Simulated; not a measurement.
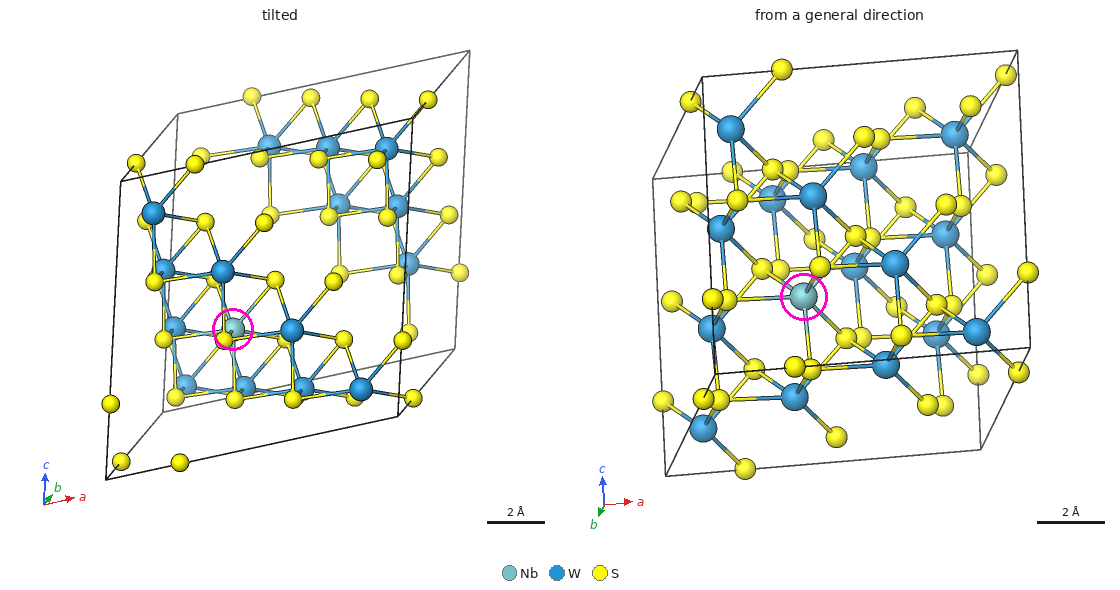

The structure above is drawn in ball-and-stick style and viewed slightly off an axis and from a general direction. The supercell is outlined; an atom on or near a face, edge or corner is repeated at each equivalent position. The host is WS2, in a cell of 48 sites, and the cell is neutral. A ring marks the defect's site.

**Where does the cell differ from the host, and how?**

Niobium on a tungsten site (a substitutional impurity). It is bonded to six S in a trigonal prismatic arrangement at about 2.5 Å. Not all metal-metal contacts are counted.

Results below were computed with an electronic-structure code, DFT PBE, scalar-relativistic, plane waves, PAW; the settings were a plane-wave cutoff of 420 eV, a 2×2×2 k-point grid, Gaussian smearing of 0.01 eV, collinear spins.

**Is the defect magnetic?**

Yes, 1.0 μB in the cell.

The atoms were relaxed in the host's cell with the program, DFT PBE, scalar-relativistic, plane waves, PAW.

Time and hardware: a run of the PBE relaxation behind this (48 atoms in its input) needed 7.6 min on 4 threads of Arm Neoverse V2, with a peak memory of 4.6 GiB. The machine was shared with other jobs. The program was a development build.
